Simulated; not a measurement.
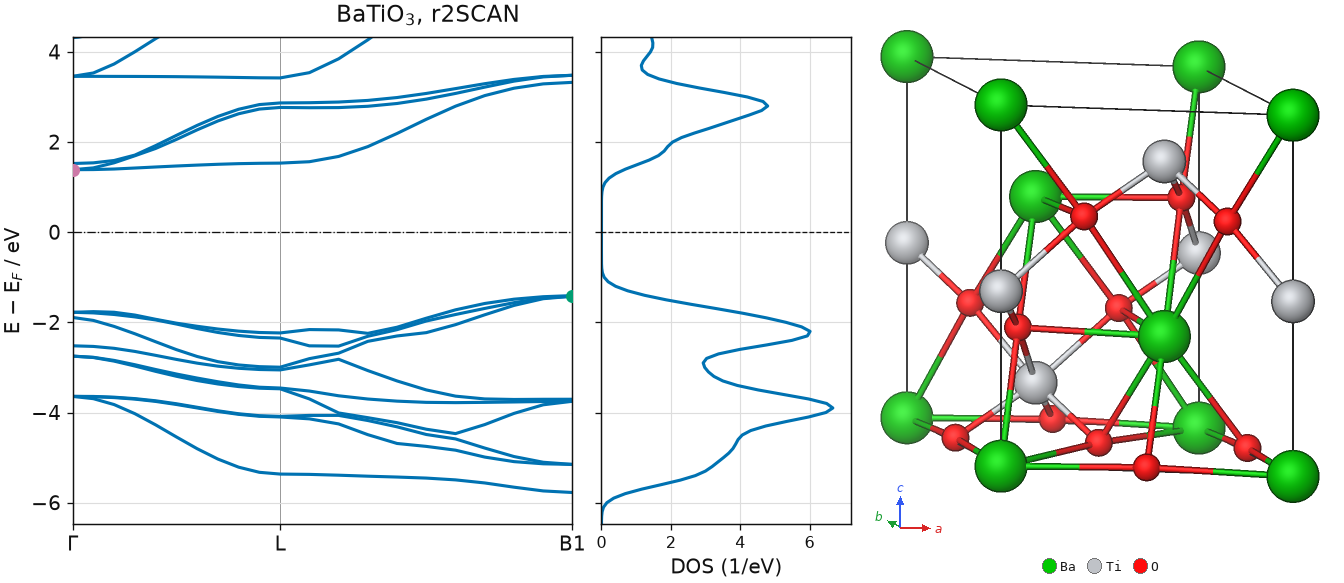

What does this figure show?

Band structure and density of states of BaTiO3, space group R3m (No. 160), 5 atoms in the primitive cell (a = 5.655 Å, c = 6.955 Å (hexagonal axes)), beside the structure. r2SCAN, all-electron LAPW, no spin polarisation, no spin-orbit coupling, 7×7×7 k mesh, Fermi-Dirac smearing of 0.05 eV. Energies are counted from the Fermi level. The DOS curve is built from the levels of the k mesh with Gaussians 0.55 eV wide, which also blur the band edges; ripples of that width can come from the mesh.

The bands leave a gap. The gap along this path is 2.79 eV and indirect, from the valence-band top at B1 to the conduction-band bottom at Γ; the smallest direct gap is 3.15 eV, between Γ and L. The top valence level at B1 is a single band, not degenerate (spin aside). The next level lies only 0.01 eV lower. The top valence band spans 0.8 eV and the lowest conduction band 1.9 eV. The direct gaps are 3.16 eV at Γ, 3.77 eV at L and 4.73 eV at B1.

LDA, GGA and most meta-GGA functionals understate gaps. In reduced coordinates of the cell that was run, L is (0.5, 0, 0) and B1 is (0.5, 0.497, −0.497).

Time and hardware: a run of the r2SCAN band structure behind this (5 atoms in its input) took 52 s of wall time on 4 threads of Intel Xeon at 2.5 GHz (Skylake/Cascade Lake), with a peak memory of 0.75 GiB. The host was shared with other jobs. The program was a development build.
